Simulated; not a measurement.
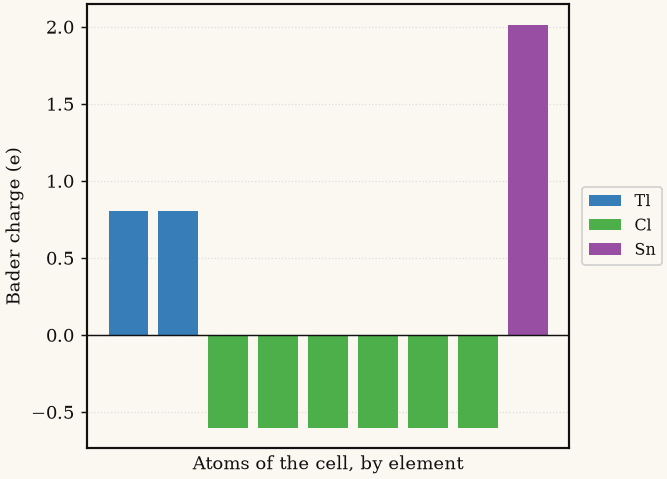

Source: calculation with the program.

Bader charges of the atoms (positive: electrons lost).

This input was run:

```
crystal:
  lattice:
    - [0.0, 5.058557, 5.058557]
    - [5.058557, 0.0, 5.058557]
    - [5.058557, 5.058557, 0.0]
  atoms:
    - { symbol: Sn, position: [0.0, 0.0, 0.0] }
    - { symbol: Tl, position: [0.25, 0.25, 0.25] }
    - { symbol: Tl, position: [0.75, 0.75, 0.75] }
    - { symbol: Cl, position: [0.76, 0.24, 0.24] }
    - { symbol: Cl, position: [0.24, 0.76, 0.24] }
    - { symbol: Cl, position: [0.24, 0.76, 0.76] }
    - { symbol: Cl, position: [0.76, 0.24, 0.76] }
    - { symbol: Cl, position: [0.24, 0.24, 0.76] }
    - { symbol: Cl, position: [0.76, 0.76, 0.24] }
  symmetry: { tolerance: 0.0003 }
kpoints:
  mp_grid: { grid: [5, 5, 5], shift: [0, 0, 0] }
  band_path:
    path:
      - [0.0, 0.0, 0.0]
      - [0.5, 0.0, 0.5]
      - [0.625, 0.25, 0.625]
      - [0.375, 0.375, 0.75]
      - [0.0, 0.0, 0.0]
      - [0.5, 0.5, 0.5]
      - [0.5, 0.25, 0.75]
      - [0.5, 0.0, 0.5]
    npoints: 8
magnetization:
  spin_polarized: false
scf:
  occupations: { method: fermi_dirac }
  lower_state_search: "off"
  max_iter: 200
hamiltonian:
  pseudopotentials: { kind: paw }
  xc: pbe
basis:
  ecutwfc: 420
  fft_grid_basis: typed
output:
  forces: true
  stress: true
  eigenvalues: true
  bader: true
  populations: true
  elf: true
  write_potential: true
  volumetric_format: npy
  dos:
    e_range: [-12, 8]
    de: 0.05
    projected: { site_lists: { Cl: [Cl], Sn: [Sn], Tl: [Tl] } }
checkpoint:
  read: saved_state
```

What are the charges by element?

The Bader charges are Sn +2.01 e, Tl +0.80 e and Cl −0.60 e. Summed over the cell, Sn gives up most (2.0 e) and Cl takes most (3.6 e).

The atoms aren't at rest in this cell (largest force 0.4 eV/Å), so the relaxed material can differ. Spin-orbit coupling is left out, which matters for Tl.

Cost: the run behind this (9 atoms in its input) took 79 s of wall time on one thread (processor not recorded). The program was a development build.
